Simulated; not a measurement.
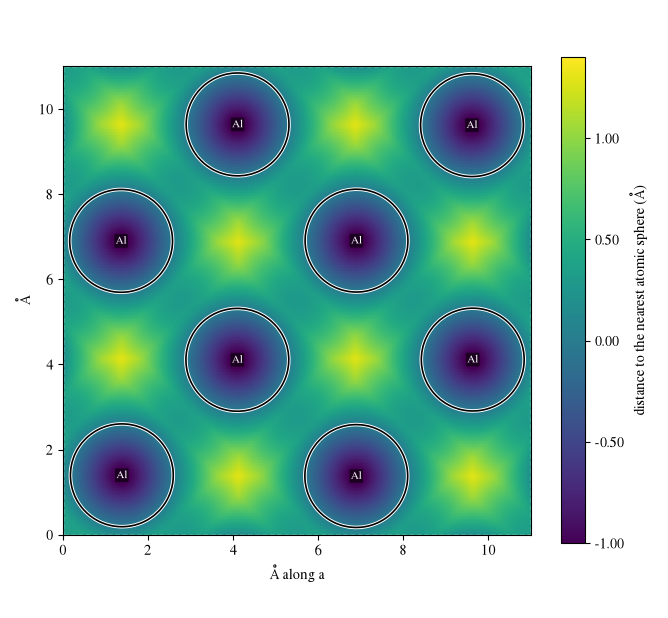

Map of the distance to the nearest atomic sphere in Al$_{16}$P$_{16}$C (I-43m, No. 217), computed on the section y = 0.625 (parallel to a and c; the dashed line is one cell). The black line marks the spheres' surfaces; positive values are empty space; unlabelled circles belong to atoms above or below the section.

Hard-sphere model; covalent radii (Cordero): Al 1.21 Å, P 1.07 Å, C 0.76 Å.

The cell is taken from the end point of a relaxation in a fixed cell with DFT PBE, scalar-relativistic, plane waves, PAW.

```xyz
66
Lattice="11.0147 0.0000 0.0000 0.0000 11.0147 0.0000 0.0000 0.0000 11.0147" Properties=species:S:1:pos:R:3 pbc="T T T"
Al    1.3769    4.1130    4.1130
Al    4.1130    4.1130    1.3769
Al    1.3944    9.6203    4.1305
Al    4.1305    1.3944    9.6203
Al    4.1305    9.6203    1.3944
Al    1.3944    6.8842    1.3944
Al    9.6203    1.3944    4.1305
Al    1.3944    4.1305    9.6203
Al    1.3999    1.3999    1.3999
Al    4.1074    4.1074    6.9073
Al    6.9073    4.1074    4.1074
Al    4.1130    1.3769    4.1130
Al    9.6203    4.1305    1.3944
Al    6.8842    1.3944    1.3944
Al    4.1074    6.9073    4.1074
Al    1.3944    1.3944    6.8842
P     0.0000    5.5073    2.7537
P     2.7537    5.5073    0.0000
P     5.5073    5.5073    8.2415
P     2.7483    2.7483    8.2664
P     8.2415    5.5073    5.5073
P     5.5073    2.7731    5.5073
P     8.2664    2.7483    2.7483
P     5.5073    0.0000    2.7537
P     5.5073    8.2415    5.5073
P     2.7731    5.5073    5.5073
P     5.5073    5.5073    2.7731
P     2.7591    2.7591    2.7591
P     2.7537    0.0000    5.5073
P     5.5073    2.7537    0.0000
P     2.7483    8.2664    2.7483
P     0.0000    2.7537    5.5073
C     5.5073    5.5073    5.5073
Al    6.8842    9.6203    9.6203
Al    9.6203    9.6203    6.8842
Al    6.9017    4.1130    9.6378
Al    9.6378    6.9017    4.1130
Al    9.6378    4.1130    6.9017
Al    6.9017    1.3769    6.9017
Al    4.1130    6.9017    9.6378
Al    6.9017    9.6378    4.1130
Al    6.9073    6.9073    6.9073
Al    9.6148    9.6148    1.3999
Al    1.3999    9.6148    9.6148
Al    9.6203    6.8842    9.6203
Al    4.1130    9.6378    6.9017
Al    1.3769    6.9017    6.9017
Al    9.6148    1.3999    9.6148
Al    6.9017    6.9017    1.3769
P     5.5073    0.0000    8.2610
P     8.2610    0.0000    5.5073
P     0.0000    0.0000    2.7342
P     8.2556    8.2556    2.7591
P     2.7342    0.0000    0.0000
P     0.0000    8.2805    0.0000
P     2.7591    8.2556    8.2556
P     0.0000    5.5073    8.2610
P     0.0000    2.7342    0.0000
P     8.2805    0.0000    0.0000
P     0.0000    0.0000    8.2805
P     8.2664    8.2664    8.2664
P     8.2610    5.5073    0.0000
P     0.0000    8.2610    5.5073
P     8.2556    2.7591    8.2556
P     5.5073    8.2610    0.0000
C     0.0000    0.0000    0.0000
```

**Where is the largest hole in this section, and how large is it?**

At 0.625, 0.625, 0.874 (fractional), where the distance reaches 1.32 Å; it is enclosed by 4 P (then 6 Al) in a tetrahedral arrangement. It is the largest hole of the crystal.

**How much of the crystal lies outside the spheres?**

About 70 % of the cell's volume, and 70 % of this section's area.

**What can pass through?**

The largest sphere that fits anywhere has a diameter of 2.64 Å; the largest that can travel through the crystal, about 2.1 Å.

Cost: the PBE relaxation behind this (33 atoms in its input) took 48 s on 4 threads of Arm Neoverse V1, with a peak memory of 1.4 GiB. The command was `dft run input.yaml --threads 4 --pin off --max-ram 8192MiB --backend cpu --events-out ev --progress --plain --runs-dir out`. The host was shared, and the program was a development build.
